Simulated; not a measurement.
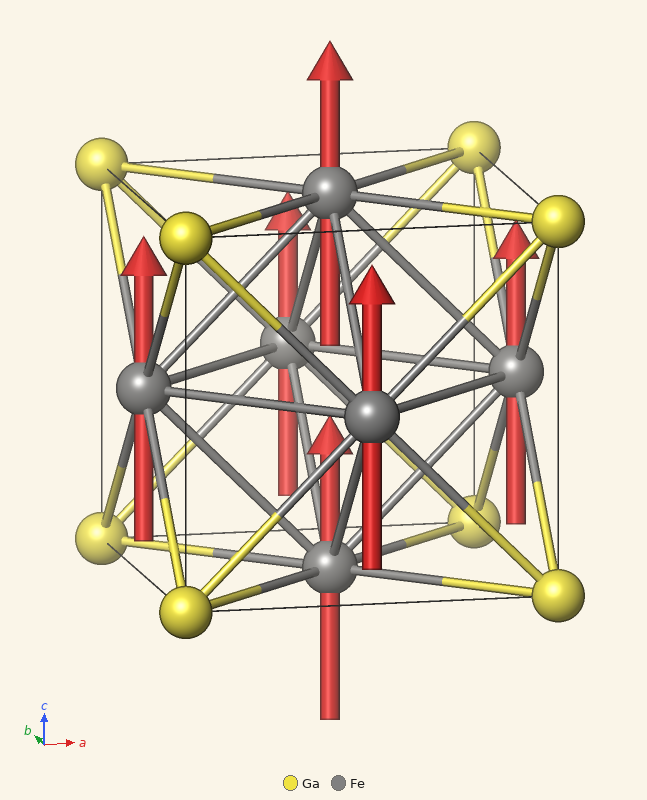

Ball-and-stick representation of a periodic structure, projected slightly off an axis. Atoms at the boundary of the simulation cell (the box) are drawn once for each face, edge or corner they touch. Arrows are the site magnetic moments above 0.25 μB; longer means larger, and red and blue are up and down (without spin-orbit coupling the axis itself is arbitrary).

This is the state reached for GaFe3. Computational set-up: DFT PBE, scalar-relativistic, plane waves, PAW, plane waves to 420 eV, k-grid 12×12×12, Gaussian smearing of 0.1 eV, collinear spins.

Which kind of magnetic order is this?

Ferromagnetic (within this cell). Site moments: 3 Fe +2.4 μB. The net spin moment of the whole cell is 7.0 μB.

Origin of the cell: a structure as deposited in the Crystallography Open Database. Relaxation method: unnamed code, DFT PBE, scalar-relativistic, plane waves, PAW.

Cost: a run of the PBE cell relaxation behind this (4 atoms in its input) took 2.3 min (wall time) on one thread of Arm Neoverse V1. The host was shared, and the program was a development build.
